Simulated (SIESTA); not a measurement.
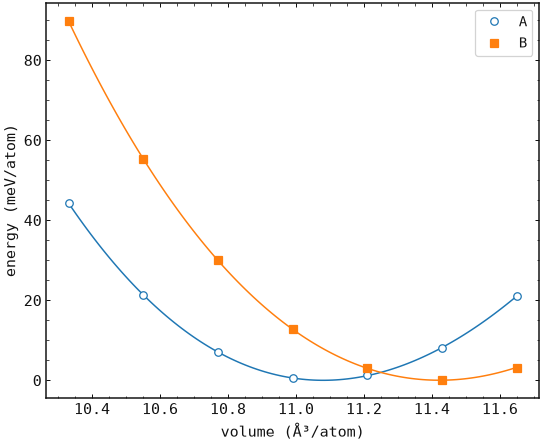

The figure compares two calculations of the energy against volume, each curve from its own zero. The first is for ZrO₂, space group Fm-3m (No. 225).

The cell holds 3 atoms.

Method: DFT in numerical atomic orbitals with pseudopotentials, no spin polarisation; energies at scaled volumes of the given cell, shape and fractions fixed, counted from the fit's minimum, third-order Birch-Murnaghan fit (SIESTA 5.4.2). Level: PBE.

| setting | value |
| --- | --- |
| k mesh | 9×9×9 |
| occupations | Fermi–Dirac |
| smearing width | 0.05 eV |
| potentials | PseudoDojo 0.4 standard, converted to PSML, two zetas on semicore shells |
| program settings | basis DZP, mesh cutoff 800 Ry |

In the second, the level changes from PBE to PBEsol.

> Which of A and B is the second calculation, and what did the change do?

A. The equilibrium volume falls from 11.42 to 11.08 Å³/atom (−3.0 %) and the bulk modulus rises from 235 to 250 GPa (+6.4 %).

For both, limits of the calculation: mulliken charges mean little with such far-reaching orbitals.

V0 and the bulk modulus come from third-order Birch–Murnaghan fits.

Wall time of the runs with 3 atoms in the input: PBE single point (7 runs), 59 to 66 s each; PBEsol single point (7 runs), 92 s to 1.8 min each; PBE equation of state, 7.3 min; PBEsol equation of state, 12 min. They ran on one thread of AMD EPYC 7R43 (Zen 3) or Arm Neoverse V1. This isn't a like-for-like benchmark. The hosts were shared with other jobs.
